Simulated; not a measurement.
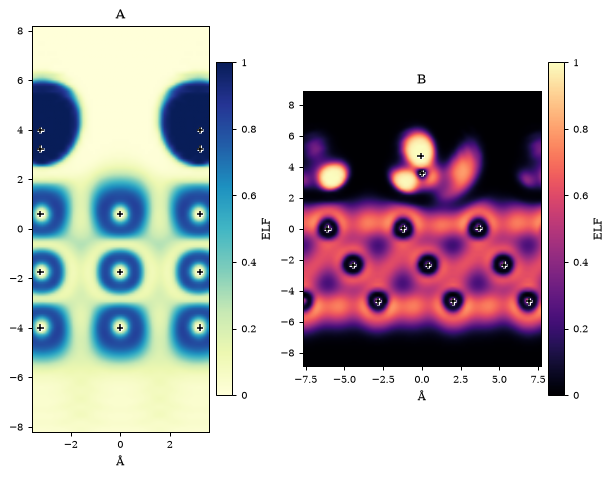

The ELF of 2 systems, each on a plane through atoms (crosses mark nuclei in the plane).

All numbers below come from DFT PBE+D3(BJ), scalar-relativistic, plane waves, PAW.

System 1: Al$_{27}$TeH$_{6}$C$_{2}$ (slab), the (110) plane of the calculation cell, a cut from vacuum to vacuum. Computed without spin polarisation.

```yaml
crystal:
  lattice:
    - [8.44864, 0.00000, 0.00000]
    - [-4.22432, 7.31673, 0.00000]
    - [0.00000, 0.00000, 24.76606]
  atoms:
    - { symbol: Al, position: [0.22222, 0.11111, 0.32302] }
    - { symbol: Al, position: [0.22222, 0.44444, 0.32302] }
    - { symbol: Al, position: [0.22222, 0.77778, 0.32302] }
    - { symbol: Al, position: [0.55556, 0.11111, 0.32302] }
    - { symbol: Al, position: [0.55556, 0.44444, 0.32302] }
    - { symbol: Al, position: [0.55556, 0.77778, 0.32302] }
    - { symbol: Al, position: [0.88889, 0.11111, 0.32302] }
    - { symbol: Al, position: [0.88889, 0.44444, 0.32302] }
    - { symbol: Al, position: [0.88889, 0.77778, 0.32302] }
    - { symbol: Al, position: [0.44515, 0.22212, 0.41841] }
    - { symbol: Al, position: [0.44718, 0.55751, 0.41913] }
    - { symbol: Al, position: [0.44463, 0.88937, 0.41902] }
    - { symbol: Al, position: [0.77735, 0.22136, 0.41895] }
    - { symbol: Al, position: [0.77703, 0.55661, 0.41882] }
    - { symbol: Al, position: [0.77627, 0.88681, 0.41906] }
    - { symbol: Al, position: [0.11226, 0.22193, 0.41865] }
    - { symbol: Al, position: [0.11285, 0.55655, 0.41887] }
    - { symbol: Al, position: [0.11185, 0.88894, 0.41825] }
    - { symbol: Al, position: [0.66765, 0.33225, 0.51413] }
    - { symbol: Al, position: [0.66806, 0.66577, 0.51486] }
    - { symbol: Al, position: [0.66873, 0.99999, 0.51387] }
    - { symbol: Al, position: [0.00163, 0.33299, 0.51384] }
    - { symbol: Al, position: [0.00080, 0.66585, 0.51305] }
    - { symbol: Al, position: [0.00183, 0.99979, 0.51387] }
    - { symbol: Al, position: [0.33449, 0.33260, 0.51333] }
    - { symbol: Al, position: [0.33426, 0.66595, 0.51480] }
    - { symbol: Al, position: [0.33285, 0.99980, 0.51937] }
    - { symbol: C, position: [0.40203, 0.23478, 0.65798] }
    - { symbol: Te, position: [0.37098, 0.97639, 0.63102] }
    - { symbol: C, position: [0.08898, 0.82554, 0.65778] }
    - { symbol: H, position: [0.38977, 0.23348, 0.70203] }
    - { symbol: H, position: [0.53746, 0.34184, 0.64480] }
    - { symbol: H, position: [0.29632, 0.25274, 0.63802] }
    - { symbol: H, position: [0.08364, 0.84149, 0.70150] }
    - { symbol: H, position: [0.03758, 0.68230, 0.64696] }
    - { symbol: H, position: [0.01257, 0.87830, 0.63576] }
```

System 2: Zr$_{6}$HN$_{6}$ (slab), the (010) plane of the calculation cell, a cut from vacuum to vacuum. Relaxed with some atoms held in place (force components of up to 1.3 eV/Å remain on those).

```
CELL_PARAMETERS angstrom
6.44759 0.00000 0.00000
0.00000 6.44759 0.00000
0.00000 0.00000 23.30914
ATOMIC_POSITIONS crystal
Zr 0.25000 0.25000 0.34321
Zr 0.25000 0.75000 0.34321
Zr 0.75000 0.25000 0.34321
Zr 0.75000 0.75000 0.34321
N 0.50000 0.50000 0.34321
N 0.50000 0.00000 0.34321
N 0.00000 0.50000 0.34321
N 0.00000 0.00000 0.34321
Zr 0.50000 0.50000 0.43929
Zr 0.50000 0.00000 0.43932
Zr 0.00000 0.50000 0.43932
Zr 0.00000 0.00000 0.43940
N 0.74996 0.74996 0.43763
N 0.74996 0.25004 0.43763
N 0.25004 0.74996 0.43763
N 0.25004 0.25004 0.43763
Zr 0.74979 0.74979 0.53186
Zr 0.74979 0.25021 0.53186
Zr 0.25021 0.74979 0.53186
Zr 0.25021 0.25021 0.53186
N 0.00000 0.00000 0.54039
N 0.00000 0.50000 0.54056
N 0.50000 0.00000 0.54056
N 0.50000 0.50000 0.54062
H 0.00000 0.00000 0.65333
H 0.00000 0.00000 0.68576
```

Question: Which map belongs to which system?

Answer: Panel A is system 2, Zr$_{6}$HN$_{6}$: the plane holds N, Zr and H. H–H (0.76 Å): the ELF peaks at about 1 between the atoms. Panel B is system 1, Al$_{27}$TeH$_{6}$C$_{2}$: the plane holds Al, C and H. C–H (1.10 Å): the ELF climbs to about 1 towards the hydrogen, as it does in any bond to H (an ordinary covalent bond to hydrogen).

Run times: of two timed runs behind this (PBE+D3(BJ) relaxation; inputs of 26 to 36 atoms), the shorter needed 29 s of wall time and the longer 13 min, on 4 threads of AMD EPYC 7R43 (Zen 3) or Intel Xeon Platinum 8488C (Sapphire Rapids). Launch command: `dft run input.yaml --threads 4 --pin off --max-ram 10240MiB --backend cpu --events-out ev --progress --plain --runs-dir out`. The hosts were shared, and the program was a development build.
